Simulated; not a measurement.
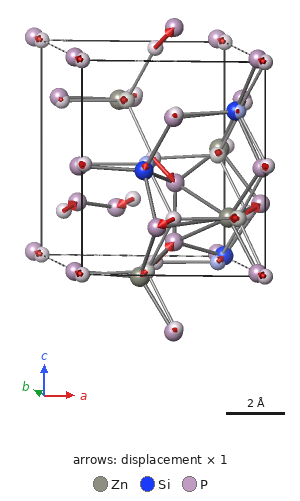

This is a relaxation of a defect cell of composition Zn4Si3P8 (cell charge +4). The starting structure is drawn faded, the final one solid; red arrows show the displacements, at their true length.

The picture is a ball-and-stick view of the cell of the calculation (origin shifted), seen slightly off an axis.

Case: Si vacancy, atoms relaxed.

Method: DFT PBEsol, scalar-relativistic, plane waves, PAW. Set-up: plane-wave cutoff 420 eV; k-point mesh 4 × 4 × 4; occupations gaussian; smearing width 0.05 eV; no spin polarisation; atoms relaxed in a fixed cell; force threshold 0.02 eV/Å; at most 50 steps.

Atoms of which element are displaced furthest, and by how much?

Answer. Phosphorus: up to 1.25 Å, against 0.44 Å for zinc.

Describe the change and its energy.

Answer. The largest moves, 1.25 Å, are those of P atoms. By element the largest moves are P 1.25 Å, Zn 0.44 Å, Si 0.32 Å. The cell doesn't change. Among the contacts that change: P–Zn 4.327 → 2.729 Å, P–P 3.676 → 2.081 Å, P–Zn 2.345 → 3.777 Å, P–Zn 2.345 → 2.916 Å. New near contacts form: P–P (3.68 → 2.08 Å), P–P (3.68 → 2.09 Å), P–Zn (4.33 → 2.73 Å). Near contacts open: P–Zn (2.35 → 3.78 Å). Bond angles that change, for instance: Zn–P–Si 110.7° → 133.9°, P–Zn–P 108.1° → 86.7°, Zn–P–Si 110.7° → 93.8°. After 17 accepted moves (19 points after the start) the energy has fallen by 2.637 eV per cell of the calculation. The largest force component goes from 0.39 to 0.0081 eV/Å. The line search rejected the trial step at point 14 of the run, counted from 0. 1 step only repeated the SCF at the same geometry.

Limits of the set-up: the periodic images lie only 6.5 Å apart, so the values are limited by the cell's size; the cell is charged, on a uniform background, and energies carry no finite-size correction.

Cost: the PBEsol relaxation behind this (15 atoms in its input) took 5.3 min of wall time on 4 threads of Arm Neoverse V2, with a peak memory of 1 GiB. Launch command: `dft run input.yaml --threads 4 --pin off --max-ram 9216MiB --backend cpu --events-out ev --progress --plain --runs-dir out`. The host was shared, and the program was a development build.
